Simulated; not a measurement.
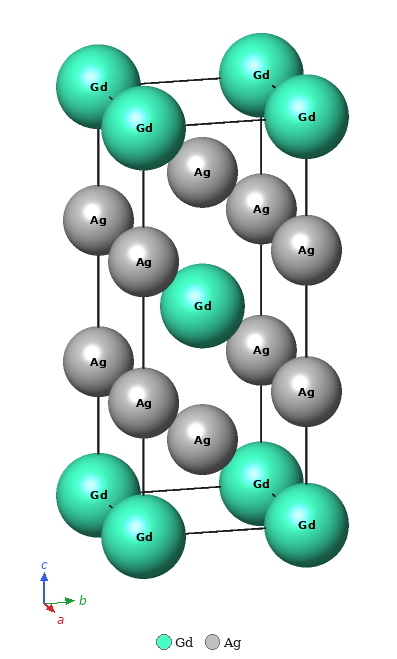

Spheres-only representation of a periodic structure, projected slightly off an axis. Atoms at the boundary of the conventional unit cell (the box) are drawn once for each face, edge or corner they touch.

Cell: a = 3.74 Å, b = 3.74 Å, c = 9.35 Å, α = 90.00°, β = 90.00°, γ = 90.00°.

Question: What composition does the cell have?

Answer: GdAg$_{2}$. The cell holds 2 Gd, 4 Ag, counting shared atoms by their share.

Question: Which Bravais lattice does it have?

Answer: Body-centred tetragonal.

Question: Name the space group.

Answer: I4/mmm (No. 139), with Gd on 2a and Ag on 4e.

The initial geometry was a structure as deposited in the Crystallography Open Database. Earlier steps of the study, as a rule a relaxation of our own, may have changed the cell and positions, so they can lie some per cent off the listed ones. The program was used for an electronic-structure calculation on it.

Time and hardware: the run behind this (3 atoms in its input) took 2.6 min of wall time on 2 threads of AMD EPYC 7R43 (Zen 3), with a peak memory of 1.3 GiB. The host was shared, and the program was a development build.
